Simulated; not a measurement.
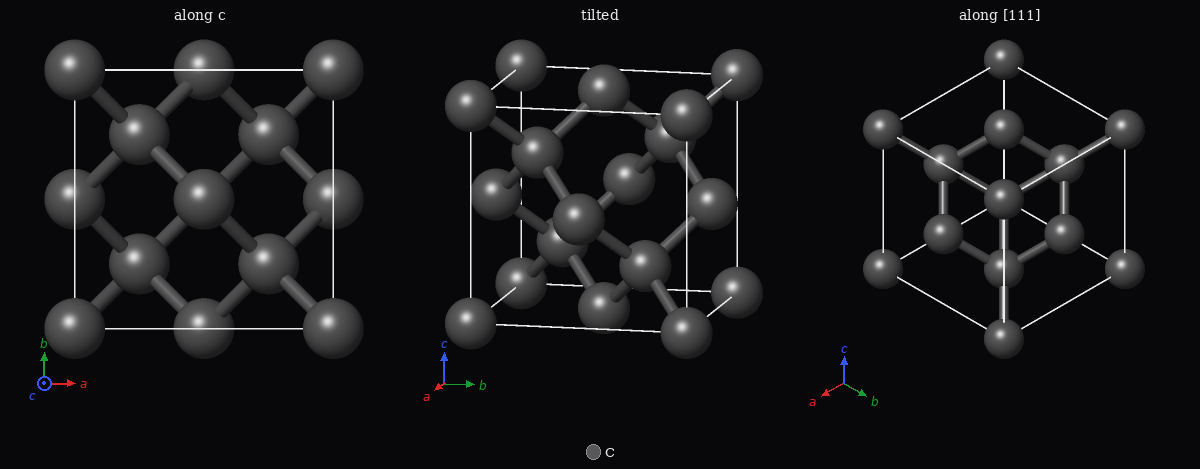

This ball-and-stick model is shown along the c axis, slightly off an axis and along [111]. The conventional unit cell is outlined; an atom on or near a face, edge or corner is repeated at each equivalent position.

Unit-cell dimensions: a = 3.55 Å, b = 3.55 Å, c = 3.55 Å, α = 90.00°, β = 90.00°, γ = 90.00°.

Connected in the drawing: C–C up to 1.76 Å (cut-off distances).

What is the number of atoms per cell?

Answer. 8 (carbon), counting shared atoms by their share.

Identify the Bravais lattice.

Answer. Face-centred cubic.

State the space group and its number.

Answer. Fd-3m (No. 227), with C on 8a.

Which textbook structure type do you recognise?

Answer. Diamond.

Which atoms are bonded to C?

Answer. Each C has four C in a tetrahedral arrangement at about 1.5 Å.

Describe the connectivity.

Answer. The bonds build a three-dimensional framework.

The structure was taken from a structure as deposited in the Crystallography Open Database. Earlier steps of the study may have refined or changed the cell and positions. It was the input of a calculation with the program.

The PBE phonon run behind this took 13 s on one thread of Intel Xeon 6975P-C (Granite Rapids), with a peak memory of 0.53 GiB. The command was `dft run input.yaml --threads 1 --pin off --max-ram 3072MiB --backend cpu --events-out ev --progress --plain --runs-dir out`. The host was shared, so the time is rough. The program was a development build.
